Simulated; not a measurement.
## Geometry relaxation, with input and output: GaN (part 3 of 3)

The same run, continued: GaN (slab, 20 atoms in the cell); DFT PBEsol, scalar-relativistic, plane waves, PAW, no spin polarisation; cutoff 420 eV, 8×5×1 k-mesh, Gaussian smearing of 0.05 eV. The structure derives from an entry of the Crystallography Open Database. The input holds or restrains some coordinates. It belongs to a series of runs on one base structure; here: clean surface, atoms relaxed.

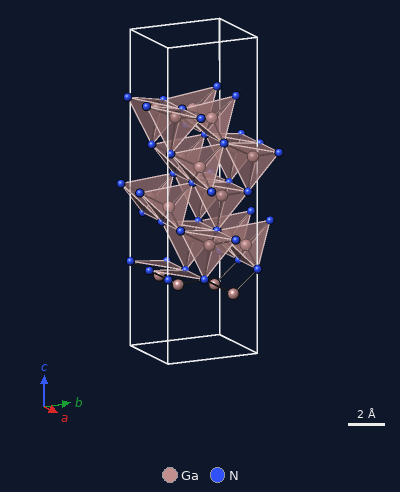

**Figure 1.** The geometry at step 3 of the log (polyhedral view of the 2 × 1 repeat of the cell, with the vacuum cut short, seen slightly off an axis; polyhedra are completed across the faces of the cell).

Output, continued
```
  k-point 20: bands = ["-15.7755", "-15.4582", "-14.9926", "-14.8612", "-14.4575", "-14.4514", "-14.4188", "-14.3508", "-14.3210", "-14.1479", "-13.9700", "-13.9129", "-13.8369", "-13.5498", "-13.5274", "-13.5188", "-13.4885", "-13.4843", "-13.4725", "-13.4457", "-13.4080", "-13.3812", "-13.3769", "-13.3720", "-13.3106", "-13.1960", "-12.9573", "-12.9241", "-12.9095", "-12.8906", "-12.8674", "-12.8001", "-12.7766", "-12.6951", "-12.6174", "-12.4329", "-12.4121", "-12.3985", "-12.3893", "-12.3621", "-12.3051", "-12.2640", "-12.1807", "-12.0930", "-12.0044", "-11.8885", "-11.8383", "-11.8217", "-11.8046", "-11.7728", "-11.7359", "-11.6672", "-11.5915", "-11.4307", "-11.2597", "-10.9236", "-10.7753", "-10.4208", "-10.0639", "-9.8187", "-6.8604", "-6.5572", "-6.2306", "-5.9786", "-5.5378", "-5.3704", "-4.9647", "-4.8106", "-4.6731", "-4.1129", "-3.8956", "-3.6388", "-3.3556", "-3.0151", "-2.7546", "-2.6368", "-2.3967", "-2.1921", "-1.9827", "-1.8316", "-1.6978", "-1.3877", "-1.2338", "-1.1365", "-0.8093", "-0.7423", "-0.4727", "0.5433", "0.9133", "1.2147", "1.2772", "1.5223", "1.9826", "4.5386", "5.1125", "5.4549", "5.7742", "6.1016", "6.3760", "6.5640", "6.8734", "7.2799", "7.4440", "7.7367", "7.8544", "7.9761", "8.1721", "8.2762", "8.5132", "8.5696"]
--- Relaxed structure (5 steps of the walk, 5 accepted, 0 SCFs on fresh bases) ---
  F+E_penalty+E_count = -41219.45271606 eV   max|allowed force component| = 2.674e-2 eV/Å
  atoms:
    - { symbol: Ga, position: [0.879090595, 0.75818119, 0.3031687468] }
    - { symbol: Ga, position: [0.14753211, 0.29506422, 0.31761506790000005] }
    - { symbol: N, position: [0.7330839999999998, 0.466168, 0.33567298740000007] }
    - { symbol: N, position: [0.001525515, 0.00305103, 0.3501193188000001] }
    - { symbol: Ga, position: [0.48973967500000004, 0.9794793500000001, 0.3898467252000001] }
    - { symbol: Ga, position: [0.75818119, 0.51636238, 0.40429305670000004] }
    - { symbol: N, position: [0.3437330800000001, 0.6874661600000002, 0.42235097620000006] }
    - { symbol: N, position: [0.6121745949999999, 0.22434919000000003, 0.4367972973] }
    - { symbol: Ga, position: [0.10038875500000001, 0.20077751000000002, 0.47652471400000007] }
    - { symbol: Ga, position: [0.3684942840241867, 0.7369911698644356, 0.4923855100914769] }
    - { symbol: N, position: [0.9535806441853443, 0.9071533675750098, 0.5082356057087158] }
    - { symbol: N, position: [0.22138323128056947, 0.44286820635715873, 0.5231042828239829] }
    - { symbol: Ga, position: [0.709178945458028, 0.4184996548600226, 0.5641887074827983] }
    - { symbol: Ga, position: [0.9781422707846118, 0.956371696716879, 0.5786446768753218] }
    - { symbol: N, position: [0.5617794807332491, 0.12363208827540469, 0.5938223206051045] }
    - { symbol: N, position: [0.8317724364543837, 0.6637665710866035, 0.609419098525184] }
    - { symbol: Ga, position: [0.3186613055171993, 0.6375424622644597, 0.651570275518292] }
    - { symbol: Ga, position: [0.5854262818671958, 0.17124578604242652, 0.6671889041329514] }
    - { symbol: N, position: [0.1683183846733992, 0.33705602504322657, 0.6723532365337236] }
    - { symbol: N, position: [0.44043656836444256, 0.8810679470603744, 0.6940405480760085] }
```

Trajectory as extended XYZ (Å, eV, eV/Å), 5 frames, from step=1 to step=5
```
20
Lattice="3.1800 0.0000 0.0000 -1.5900 5.8542 0.0000 0.0000 0.0000 28.0372" Properties=species:S:1:pos:R:3:forces:R:3 step=1 energy=-41218.99222
Ga    1.5900    4.4386    8.5000   -0.0001   0.5197  -1.4705
Ga    0.0000    1.7274    8.9050    0.0013  -0.0453   0.7561
N     1.5900    2.7290    9.4113   -0.0008  -0.8028  -0.2932
N     0.0000    0.0179    9.8164   -0.0004   0.3442   0.2330
Ga    0.0000    5.7341   10.9302    0.0001   0.2442   0.3215
Ga    1.5900    3.0229   11.3352   -0.0009  -0.0259   0.7147
N     0.0000    4.0246   11.8415    0.0005  -0.1453  -0.5152
N     1.5900    1.3134   12.2466   -0.0002  -0.0666  -0.3248
Ga    0.0000    1.1754   13.3604    0.0002   0.1164   0.4348
Ga    0.0000    4.3184   13.7654    0.0005   0.0966   0.5424
N     1.5900    5.3201   14.2717   -0.0003  -0.1416  -0.5134
N     0.0000    2.6089   14.6768    0.0000  -0.0543  -0.4855
Ga    1.5900    2.4709   15.7906    0.0009   0.0438   0.5569
Ga    1.5900    5.6140   16.1957    0.0018   0.1562   0.6483
N     1.5900    0.7614   16.7019   -0.0017  -0.0855  -0.9333
N     1.5900    3.9044   17.1070    0.0002  -0.0378  -0.7555
Ga    0.0000    3.7664   18.2208    0.0030  -0.1216   1.6126
Ga    1.5900    1.0553   18.6259    0.0036   0.3441   2.1467
N     0.0000    2.0569   19.1322   -0.0061  -0.3985  -1.6047
N     0.0000    5.2000   19.5372   -0.0013   0.0601  -1.0707
20
Lattice="3.1800 0.0000 0.0000 -1.5900 5.8542 0.0000 0.0000 0.0000 28.0372" Properties=species:S:1:pos:R:3:forces:R:3 step=2 energy=-41219.24468
Ga    1.5900    4.4386    8.5000   -0.0001   0.5247  -1.4540
Ga    0.0000    1.7274    8.9050    0.0011  -0.0449   0.8056
N     1.5900    2.7290    9.4113   -0.0005  -0.8159  -0.3557
N     0.0000    0.0179    9.8164   -0.0004   0.3547   0.1769
Ga    0.0000    5.7341   10.9302    0.0002   0.2254   0.3901
Ga    1.5900    3.0229   11.3352   -0.0009  -0.0029   0.7874
N     0.0000    4.0246   11.8415    0.0008  -0.1405  -0.4733
N     1.5900    1.3134   12.2466    0.0000  -0.0764  -0.3684
Ga    0.0000    1.1754   13.3604    0.0004   0.0547   0.3918
Ga    0.0001    4.3175   13.7784    0.0001   0.0705   0.3593
N     1.5901    5.3186   14.2682    0.0001  -0.1202  -0.3505
N     0.0001    2.6020   14.6712   -0.0004  -0.0347  -0.3013
Ga    1.5902    2.4573   15.7969   -0.0001   0.0198   0.4023
Ga    1.5901    5.6060   16.2075    0.0006   0.0906   0.4458
N     1.5900    0.7475   16.6971    0.0003  -0.1056  -0.7441
N     1.5902    3.8896   17.0964   -0.0026   0.0058  -0.4877
Ga    0.0002    3.7348   18.2300   -0.0007  -0.1382   1.1276
Ga    1.5896    1.0087   18.6526    0.0003   0.1866   1.4465
N    -0.0005    2.0003   19.0312    0.0021  -0.1057  -1.0446
N    -0.0005    5.1572   19.5108   -0.0017   0.0524  -0.7549
20
Lattice="3.1800 0.0000 0.0000 -1.5900 5.8542 0.0000 0.0000 0.0000 28.0372" Properties=species:S:1:pos:R:3:forces:R:3 step=3 energy=-41219.44552
Ga    1.5900    4.4386    8.5000   -0.0001   0.5394  -1.4039
Ga    0.0000    1.7274    8.9050    0.0006  -0.0398   0.9674
N     1.5900    2.7290    9.4113    0.0001  -0.8634  -0.5549
N     0.0000    0.0179    9.8164   -0.0004   0.3923   0.0010
Ga    0.0000    5.7341   10.9302    0.0001   0.1635   0.6025
Ga    1.5900    3.0229   11.3352   -0.0006   0.0677   1.0100
N     0.0000    4.0246   11.8415    0.0003  -0.1439  -0.4342
N     1.5900    1.3134   12.2466   -0.0006  -0.0814  -0.4995
Ga    0.0000    1.1754   13.3604   -0.0009  -0.0647   0.2784
Ga   -0.0002    4.3139   13.8161   -0.0005  -0.0154  -0.1957
N     1.5898    5.3110   14.2448    0.0009  -0.0166   0.0831
N    -0.0005    2.5870   14.6588    0.0008   0.0778   0.0815
Ga    1.5895    2.4477   15.8117   -0.0009  -0.1021   0.0113
Ga    1.5897    5.5986   16.2218   -0.0017   0.0609   0.0704
N     1.5896    0.7268   16.6525    0.0014  -0.0480  -0.0430
N     1.5886    3.8808   17.0705    0.0025   0.0262   0.1388
Ga   -0.0013    3.7148   18.2602    0.0005   0.1096  -0.1461
Ga    1.5895    1.0070   18.7235   -0.0028  -0.0979  -0.1658
N    -0.0007    1.9661   18.8566   -0.0003   0.0487   0.0685
N    -0.0024    5.1496   19.4300    0.0014  -0.0136   0.1294
20
Lattice="3.1800 0.0000 0.0000 -1.5900 5.8542 0.0000 0.0000 0.0000 28.0372" Properties=species:S:1:pos:R:3:forces:R:3 step=4 energy=-41219.45091
Ga    1.5900    4.4386    8.5000   -0.0001   0.5380  -1.4114
Ga    0.0000    1.7274    8.9050    0.0006  -0.0407   0.9474
N     1.5900    2.7290    9.4113    0.0000  -0.8559  -0.5296
N     0.0000    0.0179    9.8164   -0.0004   0.3851   0.0249
Ga    0.0000    5.7341   10.9302    0.0001   0.1818   0.5729
Ga    1.5900    3.0229   11.3352   -0.0006   0.0451   0.9774
N     0.0000    4.0246   11.8415    0.0006  -0.1515  -0.4967
N     1.5900    1.3134   12.2466   -0.0002  -0.0690  -0.4924
Ga    0.0000    1.1754   13.3604   -0.0003  -0.0324   0.4676
Ga    0.0000    4.3144   13.8032    0.0001   0.0161   0.0795
N     1.5900    5.3094   14.2530   -0.0002   0.0302   0.0084
N    -0.0003    2.5949   14.6682    0.0005  -0.0425   0.0188
Ga    1.5897    2.4473   15.8261   -0.0004   0.0880  -0.0724
Ga    1.5899    5.6021   16.2352   -0.0003  -0.0522  -0.1266
N     1.5899    0.7242   16.6544   -0.0001   0.0290   0.0461
N     1.5894    3.8893   17.0939   -0.0002  -0.0642  -0.0501
Ga   -0.0007    3.7320   18.2708    0.0007  -0.0174   0.0053
Ga    1.5894    1.0072   18.7153   -0.0008  -0.0043  -0.0104
N    -0.0007    1.9758   18.8640   -0.0005   0.0029  -0.0209
N    -0.0017    5.1592   19.4540    0.0015   0.0141   0.0620
20
Lattice="3.1800 0.0000 0.0000 -1.5900 5.8542 0.0000 0.0000 0.0000 28.0372" Properties=species:S:1:pos:R:3:forces:R:3 step=5 energy=-41219.45272
Ga    1.5900    4.4386    8.5000   -0.0001   0.5374  -1.4122
Ga    0.0000    1.7274    8.9050    0.0007  -0.0404   0.9441
N     1.5900    2.7290    9.4113    0.0000  -0.8558  -0.5256
N     0.0000    0.0179    9.8164   -0.0004   0.3857   0.0287
Ga    0.0000    5.7341   10.9302    0.0001   0.1788   0.5690
Ga    1.5900    3.0229   11.3352   -0.0007   0.0491   0.9736
N     0.0000    4.0246   11.8415    0.0006  -0.1501  -0.4774
N     1.5900    1.3134   12.2466   -0.0002  -0.0720  -0.4844
Ga    0.0000    1.1754   13.3604   -0.0002  -0.0207   0.3988
Ga    0.0000    4.3145   13.8051   -0.0001  -0.0054   0.0002
N     1.5900    5.3107   14.2495   -0.0001  -0.0143  -0.0070
N    -0.0002    2.5926   14.6664   -0.0004   0.0137  -0.0193
Ga    1.5898    2.4500   15.8183    0.0004  -0.0152   0.0215
Ga    1.5899    5.5988   16.2236   -0.0002  -0.0042   0.0058
N     1.5899    0.7238   16.6491   -0.0001   0.0091  -0.0037
N     1.5896    3.8858   17.0864    0.0002   0.0105  -0.0064
Ga   -0.0003    3.7323   18.2682   -0.0001   0.0267  -0.0078
Ga    1.5894    1.0025   18.7061   -0.0008  -0.0118   0.0002
N    -0.0007    1.9732   18.8509    0.0007  -0.0165  -0.0011
N    -0.0003    5.1580   19.4589    0.0007  -0.0044   0.0032
```

This output came from the following input.

Input file
```yaml
crystal:
  lattice:
    - [3.17999966, 0.0, 0.0]
    - [-1.58999983, 5.8542168, 0.0]
    - [0.0, 0.0, 28.0371908074]
  atoms:
    - { symbol: Ga, position: [0.87909059, 0.75818119, 0.3031687468] }
    - { symbol: Ga, position: [0.14753211, 0.29506422, 0.3176150679] }
    - { symbol: "N", position: [0.733084, 0.466168, 0.3356729874] }
    - { symbol: "N", position: [0.00152551, 0.00305103, 0.3501193188] }
    - { symbol: Ga, position: [0.48973968, 0.97947935, 0.3898467252] }
    - { symbol: Ga, position: [0.75818119, 0.51636238, 0.4042930567] }
    - { symbol: "N", position: [0.34373308, 0.68746616, 0.4223509762] }
    - { symbol: "N", position: [0.61217459, 0.22434919, 0.4367972973] }
    - { symbol: Ga, position: [0.10038876, 0.20077751, 0.476524714] }
    - { symbol: Ga, position: [0.36883027, 0.73766054, 0.4909710454] }
    - { symbol: "N", position: [0.95438216, 0.90876432, 0.5090289546] }
    - { symbol: "N", position: [0.22282368, 0.44564735, 0.523475286] }
    - { symbol: Ga, position: [0.71103784, 0.42207567, 0.5632027027] }
    - { symbol: Ga, position: [0.97947935, 0.9589587, 0.5776490238] }
    - { symbol: "N", position: [0.56503124, 0.13006249, 0.5957069433] }
    - { symbol: "N", position: [0.83347276, 0.66694551, 0.6101532748] }
    - { symbol: Ga, position: [0.32168692, 0.64337384, 0.6498806812] }
    - { symbol: Ga, position: [0.59012843, 0.18025686, 0.6643270126] }
    - { symbol: "N", position: [0.17568032, 0.35136065, 0.6823849321] }
    - { symbol: "N", position: [0.44412184, 0.88824367, 0.6968312532] }
basis:
  ecutwfc: 420.0
  fft_grid_basis: typed
kpoints:
  mp_grid: { grid: [8, 5, 1] }
hamiltonian:
  xc: pbesol
  pseudopotentials: { kind: paw }
scf:
  occupations: { method: gaussian, width: 0.05 }
output:
  forces: true
  eigenvalues: true
efield:
  axis: 3
  dipole_correction: true
  ramp_width: 0.04
relax:
  adjacent_minimum: "off"
  f_tol: 0.04
  max_steps: 40
  constraints: [{ sites: [0, 1, 2, 3, 4, 5, 6, 7, 8] }]
```

Run as:
```bash
dft run input.yaml --threads 2 --pin off --max-ram 4423MiB --backend cpu --events-out ev --progress --plain --runs-dir out
```

Key numbers

```tsv
quantity	value
outcome	converged under the restraints of the input
electrons treated	180
free energy	−41219.4527 eV
work function, top face	7.25 eV
work function, bottom face	4.47 eV
Fermi energy	1.225 eV
gap on the k-point mesh	none (metallic)
final volume	521.95 Å³
work function (upper face)	7.25 eV
largest force (length of the vector) at the end, held atoms and coordinates included	1.511 eV/Å
hardware	2 threads of Arm Neoverse N1, 98 GiB of memory available, shared host
wall time	16 min (CPU time 33 min)
peak memory	1.5 GiB
```

The program warns: the k-point mesh lowers the symmetry that the run can use.
